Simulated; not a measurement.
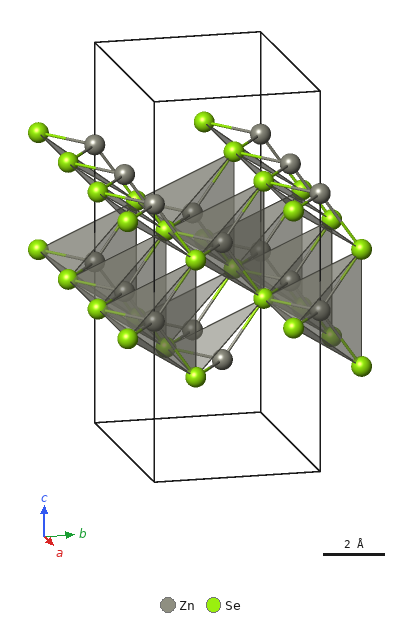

*The input geometry (polyhedral view of the cell of the calculation, with the vacuum cut short, seen slightly off an axis; polyhedra are completed across the faces of the cell). An atom can appear more than once, as a periodic image.*

## Geometry relaxation, with input and output: ZnSe (part 1 of 3)

The run: geometry relaxation of ZnSe (slab, 16 atoms in the cell). Method and program: DFT PBE+D3(BJ), scalar-relativistic, plane waves, PAW, no spin polarisation.

The structure derives from an entry of the Crystallography Open Database. The input holds or restrains some coordinates. It belongs to a series of runs on one base structure; here: clean slab, lower planes held.

### The program's output
```
Engine: dft, aarch64-unknown-linux-gnu
Pseudopotentials: kind: paw
Pseudopotential: Zn, paw, valence charge 12, recommended cutoff 420 eV (normal), Zn.paw
Pseudopotential: Se, paw, valence charge 16, recommended cutoff 420 eV (normal), Se.paw
Functional definition: PBE
  parameter kappa = 0.804
  parameter beta = 0.06672455060314922
  exchange = pbe_x(kappa = kappa, mu = beta*pi^2/3)
  correlation = pbe_c(beta = beta)
Crystal: 16 atoms, lattice volume = 994.838 Å³
Basis set: ecut = 420 eV, 19517 PW (Γ), exchange–correlation on 108×80×300 points (8 copies of the dense FFT grid, shifted against one another)
Bands: 135, of which v1, the nominal top of the filled ones, is band 112 counted from 1 (111 counted from 0)
Symmetry: 4 space group operations
k-points: 4 of 6 (time reversal used)
Non-local potential: Zn, projectors of the file, l = 0: 2, l = 1: 2, l = 2: 3, l = 3: 1
Non-local potential: Se, projectors of the file, l = 0: 2, l = 1: 2, l = 2: 3, l = 3: 1
PAW form: soft (Blöchl's): semilocal exchange-correlation on the pseudo side does not see the compensation charge
PAW one-centre angular grid: Zn, 590 points (default); XC on 64 Gauss nodes
PAW one-centre angular grid: Se, 590 points (default); XC on 64 Gauss nodes
Initial density: superposition of atomic densities (neutral atoms: chi_scale 0, normalization atom), corrected by the library's trained network
Initial wavefunctions: pseudopotential atomic-orbital guess
Functional: x = pbe(κ = 0.804, μ = 0.2195149727645171), c = pbe(β = 0.06672455060314922)
SCF iter   1: F=—  HF=-70316.239954 eV  |F-HF|=—  |Δ(HF+E_count)|=         —  Δρ=6.65e-4  dr2=2.52e-2  ethr=1.77e-3  p=0.000 e·Å  D=1.27e-13 V/Å  ΔV_dip=-0.00 eV  dr2_dipole=3.42e-8  V_vac-E_F(+/−)=4.47/4.47 eV  ⟨swp⟩=6.8  Hψ=2228  notcnv=0  defer=33
efield: sawtooth ramp at fractional position 0.9800 (placed from the atoms, in the widest stretch of the axis that holds none; the zero of the levels goes with the place), width 0.0400; the density the first Hamiltonian is built on has a dipole p = 0.000 e·Å; the dipole correction subtracts the counter field D = 1.27e-13 V/Å, which shifts the + side's vacuum level by -0.00 eV against the − side's; the planar-averaged density in the ramp window peaks in size at 8.2e-6 e/Å³
preconditioner: auto → Resta (q_TF=auto, 2.128 Å⁻¹)  ε∞=2.9  [insulator: Δε(μ)=1.113 eV  Ē_g=10.349 eV  σ=0.050 eV  W_gap=1.00  n_scr=160 (ndim 8)  ℏωp=14.1 eV  f_vac=0.601  D(μ)=0.00/eV (n_scr^D=0)  ε∞_Penn≈2.9  vacuum switching on, ρ_ref=7.8e-3 e/Å³]
SCF iter   2: F=—  HF=-70316.236497 eV  |F-HF|=—  |Δ(HF+E_count)|=   3.46e-3  Δρ=3.30e-4  dr2=1.23e-3  ethr=1.12e-5  p=0.000 e·Å  D=2.08e-5 V/Å  ΔV_dip=-0.00 eV  dr2_dipole=6.86e-8  V_vac-E_F(+/−)=4.54/4.54 eV  ⟨swp⟩=2.0  Hψ=715  notcnv=0  defer=59
SCF iter   3: F=—  HF=-70316.237357 eV  |F-HF|=—  |Δ(HF+E_count)|=   8.60e-4  Δρ=1.65e-4  dr2=3.44e-4  ethr=5.47e-7  p=-0.000 e·Å  D=-9.30e-6 V/Å  ΔV_dip=0.00 eV  dr2_dipole=1.71e-8  V_vac-E_F(+/−)=4.54/4.54 eV  ⟨swp⟩=2.0  Hψ=740  notcnv=0  defer=59
SCF iter   4: F=—  HF=-70316.237914 eV  |F-HF|=—  |Δ(HF+E_count)|=   5.57e-4  Δρ=1.01e-4  dr2=7.31e-5  ethr=1.54e-7  p=0.000 e·Å  D=2.03e-5 V/Å  ΔV_dip=-0.00 eV  dr2_dipole=7.71e-8  V_vac-E_F(+/−)=4.55/4.55 eV  ⟨swp⟩=2.2  Hψ=749  notcnv=0  defer=59
iter 5 did not close the SCF: its close was put off for the readings that it lacked (scf_convergence_deferred on its scf_iter line)
SCF iter   5: F=-70316.237916 eV  HF=-70316.237913 eV  |F-HF|=2.95e-6  |Δ(HF+E_count)|=   8.05e-7  Δρ=2.66e-5  dr2=7.24e-6  ethr=3.26e-8  p=-0.000 e·Å  D=-4.69e-6 V/Å  ΔV_dip=0.00 eV  dr2_dipole=4.66e-9  V_vac-E_F(+/−)=4.56/4.56 eV  ⟨swp⟩=2.0  Hψ=720  notcnv=0  defer=59
SCF iter   6: F=-70316.237919 eV  HF=-70316.237918 eV  |F-HF|=9.78e-7  |Δ(HF+E_count)|=   5.12e-6  Δρ=8.06e-6  dr2=7.68e-7  ethr=3.23e-9  p=0.000 e·Å  D=2.37e-6 V/Å  ΔV_dip=-0.00 eV  dr2_dipole=1.03e-9  V_vac-E_F(+/−)=4.56/4.56 eV  ⟨swp⟩=21.2  Hψ=5240  notcnv=0
SCF 1 converged in 6 iterations: F = -70316.237919 eV  dr2 = 7.68e-7
  greatest PAW one-centre occupation: 1.000 electrons in one spin orbital (limit 2), on the Se atom at site 11 (counted from 0), in its partial waves of l = 2
relax step   1: F+E_penalty+E_count = -70316.23791930 eV  Δ(F+E_penalty+E_count) = +0.000e0 eV  max|allowed force component| = 1.016e0 eV/Å  Δτ_max = 0.0000 Å  (6 SCF iters, dr2 threshold 2.25e-5 eV, accepted)
Initial density: handed on by an earlier stage of this run
Initial wavefunctions: those handed on with the density
iter 1 solved again at ethr=4.58e-5 eV; its pass at ethr=3.10e-3 eV (dr2=1.03e-1 eV) is discarded
SCF iter   1: F=—  HF=-70316.841559 eV  |F-HF|=—  |Δ(HF+E_count)|=         —  Δρ=2.76e-3  dr2=9.72e-2  ethr=4.58e-5  p=0.000 e·Å  D=3.58e-6 V/Å  ΔV_dip=-0.00 eV  dr2_dipole=3.53e-3  V_vac-E_F(+/−)=4.50/4.50 eV  ⟨swp⟩=1.0  Hψ=2005  notcnv=0  defer=76
efield: sawtooth ramp at fractional position 0.9800 (handed on by an earlier solve), width 0.0400; the density the first Hamiltonian is built on has a dipole p = 0.000 e·Å; the dipole correction subtracts the counter field D = 3.58e-6 V/Å, which shifts the + side's vacuum level by -0.00 eV against the − side's; the planar-averaged density in the ramp window peaks in size at 7.1e-6 e/Å³
preconditioner: auto → Resta (q_TF=auto, 2.128 Å⁻¹)  ε∞=2.9  [insulator: Δε(μ)=1.298 eV  Ē_g=10.363 eV  σ=0.050 eV  W_gap=1.00  n_scr=160 (ndim 8)  ℏωp=14.1 eV  f_vac=0.604  D(μ)=0.00/eV (n_scr^D=0)  ε∞_Penn≈2.9  vacuum switching on, ρ_ref=7.8e-3 e/Å³]
SCF iter   2: F=—  HF=-70316.826046 eV  |F-HF|=—  |Δ(HF+E_count)|=   1.55e-2  Δρ=1.46e-3  dr2=2.35e-2  ethr=4.34e-5  p=-0.040 e·Å  D=-7.20e-3 V/Å  ΔV_dip=0.16 eV  dr2_dipole=4.42e-5  V_vac-E_F(+/−)=4.64/4.49 eV  ⟨swp⟩=2.0  Hψ=570  notcnv=0  defer=76
SCF iter   3: F=—  HF=-70316.824130 eV  |F-HF|=—  |Δ(HF+E_count)|=   1.92e-3  Δρ=3.61e-4  dr2=4.04e-3  ethr=1.05e-5  p=-0.038 e·Å  D=-6.96e-3 V/Å  ΔV_dip=0.15 eV  dr2_dipole=1.46e-3  V_vac-E_F(+/−)=4.67/4.52 eV  ⟨swp⟩=2.2  Hψ=772  notcnv=0  defer=76
SCF iter   4: F=—  HF=-70316.823725 eV  |F-HF|=—  |Δ(HF+E_count)|=   4.05e-4  Δρ=1.58e-4  dr2=5.06e-4  ethr=1.80e-6  p=-0.062 e·Å  D=-1.12e-2 V/Å  ΔV_dip=0.25 eV  dr2_dipole=1.01e-4  V_vac-E_F(+/−)=4.74/4.49 eV  ⟨swp⟩=2.0  Hψ=719  notcnv=0  defer=76
SCF iter   5: F=-70316.823788 eV  HF=-70316.823787 eV  |F-HF|=6.86e-7  |Δ(HF+E_count)|=   6.27e-5  Δρ=6.31e-5  dr2=4.70e-5  ethr=2.88e-8  p=-0.058 e·Å  D=-1.06e-2 V/Å  ΔV_dip=0.23 eV  dr2_dipole=2.52e-6  V_vac-E_F(+/−)=4.73/4.50 eV  ⟨swp⟩=19.2  Hψ=5649  notcnv=0
SCF 2 converged in 5 iterations: F = -70316.823788 eV  dr2 = 4.70e-5
relax step   2: F+E_penalty+E_count = -70316.82378796 eV  Δ(F+E_penalty+E_count) = -5.859e-1 eV  max|allowed force component| = 6.602e-1 eV/Å  Δτ_max = 0.1948 Å  (5 SCF iters, dr2 threshold 6.45e-5 eV, accepted)
SCF iter   1: F=—  HF=-70317.090206 eV  |F-HF|=—  |Δ(HF+E_count)|=         —  Δρ=2.14e-3  dr2=5.66e-2  ethr=3.25e-4  p=-0.058 e·Å  D=-1.06e-2 V/Å  ΔV_dip=0.23 eV  dr2_dipole=6.42e-4  V_vac-E_F(+/−)=4.70/4.47 eV  ⟨swp⟩=5.2  Hψ=1485  notcnv=0  defer=68
efield: sawtooth ramp at fractional position 0.9800 (handed on by an earlier solve), width 0.0400; the density the first Hamiltonian is built on has a dipole p = -0.058 e·Å; the dipole correction subtracts the counter field D = -1.06e-2 V/Å, which shifts the + side's vacuum level by +0.23 eV against the − side's; the planar-averaged density in the ramp window peaks in size at 5.0e-6 e/Å³
preconditioner: auto → Resta (q_TF=auto, 2.128 Å⁻¹)  ε∞=2.8  [insulator: Δε(μ)=1.362 eV  Ē_g=10.399 eV  σ=0.050 eV  W_gap=1.00  n_scr=160 (ndim 8)  ℏωp=14.1 eV  f_vac=0.606  D(μ)=0.00/eV (n_scr^D=0)  ε∞_Penn≈2.8  vacuum switching on, ρ_ref=7.8e-3 e/Å³]
SCF iter   2: F=—  HF=-70317.084527 eV  |F-HF|=—  |Δ(HF+E_count)|=   5.68e-3  Δρ=1.18e-3  dr2=1.57e-2  ethr=2.53e-5  p=-0.075 e·Å  D=-1.36e-2 V/Å  ΔV_dip=0.30 eV  dr2_dipole=1.06e-4  V_vac-E_F(+/−)=4.78/4.48 eV  ⟨swp⟩=2.0  Hψ=684  notcnv=0  defer=68
SCF iter   3: F=—  HF=-70317.084437 eV  |F-HF|=—  |Δ(HF+E_count)|=   9.04e-5  Δρ=2.24e-4  dr2=1.03e-3  ethr=7.01e-6  p=-0.085 e·Å  D=-1.54e-2 V/Å  ΔV_dip=0.34 eV  dr2_dipole=3.62e-5  V_vac-E_F(+/−)=4.82/4.48 eV  ⟨swp⟩=2.0  Hψ=760  notcnv=0  defer=68
SCF iter   4: F=—  HF=-70317.084552 eV  |F-HF|=—  |Δ(HF+E_count)|=   1.15e-4  Δρ=1.24e-4  dr2=1.29e-4  ethr=4.59e-7  p=-0.090 e·Å  D=-1.64e-2 V/Å  ΔV_dip=0.36 eV  dr2_dipole=2.22e-6  V_vac-E_F(+/−)=4.85/4.49 eV  ⟨swp⟩=2.0  Hψ=744  notcnv=0  defer=68
SCF iter   5: F=—  HF=-70317.084574 eV  |F-HF|=—  |Δ(HF+E_count)|=   2.17e-5  Δρ=6.40e-5  dr2=3.45e-5  ethr=5.74e-8  p=-0.089 e·Å  D=-1.63e-2 V/Å  ΔV_dip=0.36 eV  dr2_dipole=2.15e-6  V_vac-E_F(+/−)=4.85/4.49 eV  ⟨swp⟩=2.0  Hψ=744  notcnv=0  defer=68
SCF iter   6: F=-70317.084572 eV  HF=-70317.084570 eV  |F-HF|=1.11e-6  |Δ(HF+E_count)|=   3.47e-6  Δρ=1.49e-5  dr2=2.90e-6  ethr=1.22e-8  p=-0.090 e·Å  D=-1.64e-2 V/Å  ΔV_dip=0.36 eV  dr2_dipole=1.40e-8  V_vac-E_F(+/−)=4.85/4.49 eV  ⟨swp⟩=21.2  Hψ=5559  notcnv=0
SCF 3 converged in 6 iterations: F = -70317.084572 eV  dr2 = 2.90e-6
relax step   3: F+E_penalty+E_count = -70317.08457155 eV  Δ(F+E_penalty+E_count) = -2.608e-1 eV  max|allowed force component| = 2.626e-1 eV/Å  Δτ_max = 0.1948 Å  (6 SCF iters, dr2 threshold 2.72e-5 eV, accepted)
SCF iter   1: F=—  HF=-70317.146426 eV  |F-HF|=—  |Δ(HF+E_count)|=         —  Δρ=2.18e-3  dr2=4.36e-2  ethr=2.59e-4  p=-0.090 e·Å  D=-1.64e-2 V/Å  ΔV_dip=0.36 eV  dr2_dipole=1.14e-3  V_vac-E_F(+/−)=4.83/4.47 eV  ⟨swp⟩=5.0  Hψ=1489  notcnv=0  defer=69
efield: sawtooth ramp at fractional position 0.9800 (handed on by an earlier solve), width 0.0400; the density the first Hamiltonian is built on has a dipole p = -0.090 e·Å; the dipole correction subtracts the counter field D = -1.64e-2 V/Å, which shifts the + side's vacuum level by +0.36 eV against the − side's; the planar-averaged density in the ramp window peaks in size at 8.0e-6 e/Å³
preconditioner: auto → Resta (q_TF=auto, 2.128 Å⁻¹)  ε∞=2.8  [insulator: Δε(μ)=1.391 eV  Ē_g=10.432 eV  σ=0.050 eV  W_gap=1.00  n_scr=160 (ndim 8)  ℏωp=14.1 eV  f_vac=0.608  D(μ)=0.00/eV (n_scr^D=0)  ε∞_Penn≈2.8  vacuum switching on, ρ_ref=7.9e-3 e/Å³]
SCF iter   2: F=—  HF=-70317.144955 eV  |F-HF|=—  |Δ(HF+E_count)|=   1.47e-3  Δρ=1.19e-3  dr2=1.32e-2  ethr=1.95e-5  p=-0.068 e·Å  D=-1.24e-2 V/Å  ΔV_dip=0.27 eV  dr2_dipole=6.00e-4  V_vac-E_F(+/−)=4.79/4.51 eV  ⟨swp⟩=1.8  Hψ=633  notcnv=0  defer=69
SCF iter   3: F=—  HF=-70317.146968 eV  |F-HF|=—  |Δ(HF+E_count)|=   2.01e-3  Δρ=3.82e-4  dr2=6.40e-3  ethr=5.89e-6  p=-0.107 e·Å  D=-1.94e-2 V/Å  ΔV_dip=0.43 eV  dr2_dipole=2.27e-3  V_vac-E_F(+/−)=4.89/4.47 eV  ⟨swp⟩=2.0  Hψ=762  notcnv=0  defer=69
SCF iter   4: F=—  HF=-70317.146200 eV  |F-HF|=—  |Δ(HF+E_count)|=   7.69e-4  Δρ=9.49e-5  dr2=1.11e-4  ethr=2.86e-6  p=-0.086 e·Å  D=-1.56e-2 V/Å  ΔV_dip=0.34 eV  dr2_dipole=1.30e-5  V_vac-E_F(+/−)=4.85/4.51 eV  ⟨swp⟩=2.0  Hψ=567  notcnv=0  defer=69
SCF iter   5: F=—  HF=-70317.146294 eV  |F-HF|=—  |Δ(HF+E_count)|=   9.40e-5  Δρ=5.98e-5  dr2=2.41e-5  ethr=4.95e-8  p=-0.088 e·Å  D=-1.60e-2 V/Å  ΔV_dip=0.35 eV  dr2_dipole=2.14e-7  V_vac-E_F(+/−)=4.86/4.51 eV  ⟨swp⟩=2.0  Hψ=889  notcnv=0  defer=69
SCF iter   6: F=-70317.146287 eV  HF=-70317.146289 eV  |F-HF|=2.01e-6  |Δ(HF+E_count)|=   5.40e-6  Δρ=2.29e-5  dr2=3.70e-6  ethr=4.87e-9  p=-0.088 e·Å  D=-1.61e-2 V/Å  ΔV_dip=0.35 eV  dr2_dipole=2.12e-9  V_vac-E_F(+/−)=4.86/4.50 eV  ⟨swp⟩=20.5  Hψ=5762  notcnv=0
SCF 4 converged in 6 iterations: F = -70317.146287 eV  dr2 = 3.70e-6
relax step   4: F+E_penalty+E_count = -70317.14628657 eV  Δ(F+E_penalty+E_count) = -6.172e-2 eV  max|allowed force component| = 6.718e-2 eV/Å  Δτ_max = 0.1966 Å  (6 SCF iters, dr2 threshold 1.09e-5 eV, accepted)
SCF iter   1: F=—  HF=-70317.147523 eV  |F-HF|=—  |Δ(HF+E_count)|=         —  Δρ=1.94e-4  dr2=5.07e-4  ethr=9.01e-7  p=-0.088 e·Å  D=-1.61e-2 V/Å  ΔV_dip=0.35 eV  dr2_dipole=2.81e-5  V_vac-E_F(+/−)=4.86/4.51 eV  ⟨swp⟩=3.0  Hψ=1029  notcnv=0  defer=71
efield: sawtooth ramp at fractional position 0.9800 (handed on by an earlier solve), width 0.0400; the density the first Hamiltonian is built on has a dipole p = -0.088 e·Å; the dipole correction subtracts the counter field D = -1.61e-2 V/Å, which shifts the + side's vacuum level by +0.35 eV against the − side's; the planar-averaged density in the ramp window peaks in size at 8.3e-6 e/Å³
preconditioner: auto → Resta (q_TF=auto, 2.128 Å⁻¹)  ε∞=2.8  [insulator: Δε(μ)=1.400 eV  Ē_g=10.442 eV  σ=0.050 eV  W_gap=1.00  n_scr=160 (ndim 8)  ℏωp=14.1 eV  f_vac=0.607  D(μ)=0.00/eV (n_scr^D=0)  ε∞_Penn≈2.8  vacuum switching on, ρ_ref=7.9e-3 e/Å³]
SCF iter   2: F=—  HF=-70317.147418 eV  |F-HF|=—  |Δ(HF+E_count)|=   1.05e-4  Δρ=8.80e-5  dr2=7.88e-5  ethr=2.26e-7  p=-0.092 e·Å  D=-1.67e-2 V/Å  ΔV_dip=0.37 eV  dr2_dipole=4.24e-6  V_vac-E_F(+/−)=4.87/4.50 eV  ⟨swp⟩=2.0  Hψ=702  notcnv=0  defer=69
SCF iter   3: F=—  HF=-70317.147365 eV  |F-HF|=—  |Δ(HF+E_count)|=   5.36e-5  Δρ=4.20e-5  dr2=2.39e-5  ethr=3.52e-8  p=-0.090 e·Å  D=-1.63e-2 V/Å  ΔV_dip=0.36 eV  dr2_dipole=5.69e-6  V_vac-E_F(+/−)=4.86/4.51 eV  ⟨swp⟩=2.0  Hψ=743  notcnv=0  defer=69
SCF iter   4: F=—  HF=-70317.147363 eV  |F-HF|=—  |Δ(HF+E_count)|=   1.97e-6  Δρ=1.22e-5  dr2=1.36e-6  ethr=1.07e-8  p=-0.091 e·Å  D=-1.65e-2 V/Å  ΔV_dip=0.36 eV  dr2_dipole=1.22e-7  V_vac-E_F(+/−)=4.87/4.50 eV  ⟨swp⟩=2.0  Hψ=741  notcnv=0  defer=69
SCF iter   5: F=—  HF=-70317.147363 eV  |F-HF|=—  |Δ(HF+E_count)|=   5.25e-7  Δρ=4.83e-6  dr2=2.09e-7  ethr=6.08e-10  p=-0.091 e·Å  D=-1.65e-2 V/Å  ΔV_dip=0.36 eV  dr2_dipole=1.95e-11  V_vac-E_F(+/−)=4.87/4.50 eV  ⟨swp⟩=2.0  Hψ=759  notcnv=0  defer=69
SCF iter   6: F=-70317.147363 eV  HF=-70317.147363 eV  |F-HF|=4.90e-9  |Δ(HF+E_count)|=   4.01e-8  Δρ=2.28e-6  dr2=3.85e-8  ethr=4.46e-11  p=-0.091 e·Å  D=-1.65e-2 V/Å  ΔV_dip=0.36 eV  dr2_dipole=2.22e-9  V_vac-E_F(+/−)=4.87/4.50 eV  ⟨swp⟩=17.0  Hψ=4438  notcnv=0
SCF 5 converged in 6 iterations: F = -70317.147363 eV  dr2 = 3.85e-8
relax step   5: F+E_penalty+E_count = -70317.14736314 eV  Δ(F+E_penalty+E_count) = -1.077e-3 eV  max|allowed force component| = 2.085e-2 eV/Å  Δτ_max = 0.0102 Å  (6 SCF iters, accepted)
```

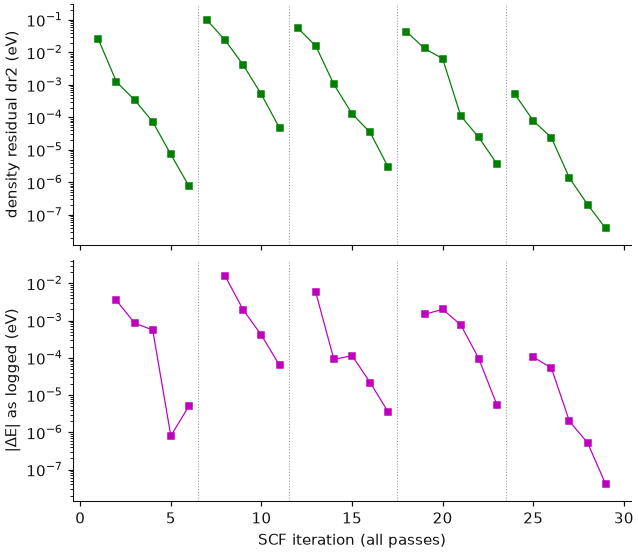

*Convergence of the self-consistent field: density residual dr2 and size of the energy change against the SCF iteration. The dotted lines part the SCF passes of the relaxation: geometry steps, rejected trials and re-solves on a re-selected basis.*

The 5 passes take 5 to 6 iterations each, 29 in all.

A run of the PBE+D3(BJ) relaxation behind this (16 atoms in its input) took 47 s on 4 threads of Intel Xeon 6975P-C (Granite Rapids), with a peak memory of 2.2 GiB. Command: `dft run input.yaml --threads 4 --pin off --max-ram 10240MiB --backend cpu --events-out ev --progress --plain --runs-dir out`. The host was shared, so the time is rough. The program was a development build.
